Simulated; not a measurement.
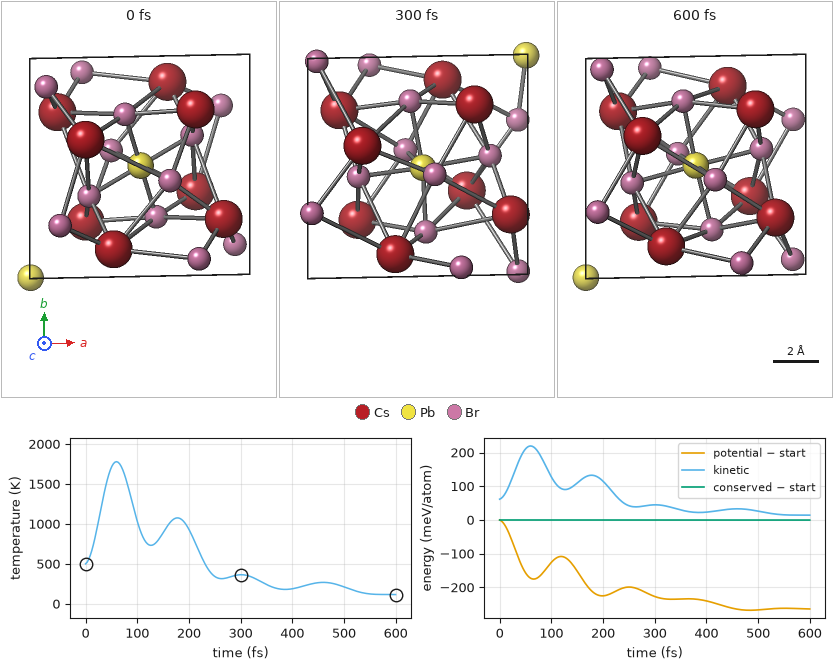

A Born-Oppenheimer molecular dynamics run of a 22-atom cell of Cs4PbBr6 (set up in R-3c), 600 fs long. Frames and the history of the run. Style: ball-and-stick. Shown: the simulation cell, along the c axis. Atoms that leave the cell re-enter on the other side. Bonds to atoms that aren't drawn are left out.

All numbers below come from an electronic-structure code, DFT PBE, scalar-relativistic, plane waves, PAW. Run with plane-wave cutoff 200 eV; k-point mesh 1 × 1 × 1; Fermi-Dirac smearing 0.05 eV; Nosé-Hoover thermostat (NVT); set temperature 500 K; time step 3 fs; thermostat time 200.0 fs.

**What do the frames and curves show?**

Root-mean-square distances from the starting positions over the second half, with the common drift of all atoms taken out: Br 1.05 Å, Cs 0.26 Å, Pb 0.14 Å. Against the typical shortest distance between atoms in the first frame, about 2.8 Å, the Br atoms make wide excursions, while the Cs and Pb atoms stay at their sites; the run is too short to say whether this is diffusion. Over the second half the temperature averages 213 K (spread ±69 K). That is still far from the set 500 K: the thermostat hasn't settled it within this run. The potential energy still changes at the end, so equilibrium isn't shown. The potential energy in the second half lies on average 252 meV per atom below the first frame. The first frame is far from relaxed (forces up to 1.8 eV/Å), so much of the motion is the structure settling. The plane-wave cutoff is below what these potentials need, so energies and forces are off.

Limits of the set-up: the cutoff lies below the recommended one.

Cost: 90 s on 2 threads of Intel(R) Xeon(R) 6975P-C (Granite Rapids) (shared host), peak memory 0.58 GiB.
